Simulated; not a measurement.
Consider this structure.

```cif
data_structure
_symmetry_space_group_name_H-M 'I 4/m'
_symmetry_Int_Tables_number 87
_cell_length_a 6.6108
_cell_length_b 6.6108
_cell_length_c 4.0914
_cell_angle_alpha 90.000
_cell_angle_beta 90.000
_cell_angle_gamma 90.000
_cell_volume 178.81
loop_
_atom_site_label
_atom_site_type_symbol
_atom_site_symmetry_multiplicity
_atom_site_Wyckoff_symbol
_atom_site_fract_x
_atom_site_fract_y
_atom_site_fract_z
_atom_site_occupancy
Ag1 Ag 8 h 0.70000 0.90000 0.50000 1
Sc1 Sc 2 a 0.00000 0.00000 0.00000 1
```

Q: What does this file describe?

A: The formula is ScAg₄. Its lattice is body-centred tetragonal, its space group I4/m (No. 87). With Z = 2, the cell contains 2 Sc, 8 Ag. Ag is coordinated by nine Ag and three Sc in a cuboctahedral arrangement (2.92 to 2.96 Å to Ag, 2.92 to 2.96 Å to Sc). Sc is coordinated by twelve Ag in a cuboctahedral arrangement at 2.92 to 2.96 Å. The bonds build a three-dimensional framework.

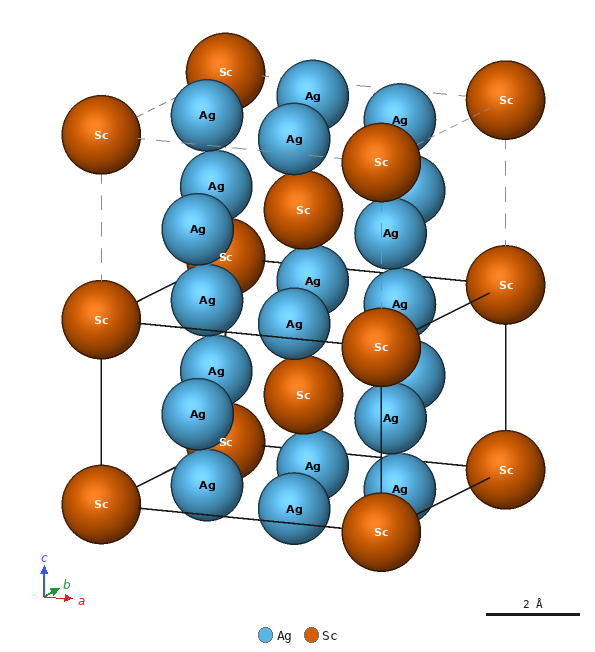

The figure gives a spheres-only picture of the atoms, viewed slightly off an axis. Shown are 1×1×2 repeats of the conventional unit cell, one of them outlined in solid lines. Colours: scandium orange, silver blue.

The model is a structure as deposited in the Crystallography Open Database, scaled to 101.7 % of the listed volume; its atoms and cell weren't optimised. It was run through an electronic-structure code as a DFT input.

Run time: the run behind this (5 atoms in its input) took 54 s on one thread (processor not recorded). The program was a development build.
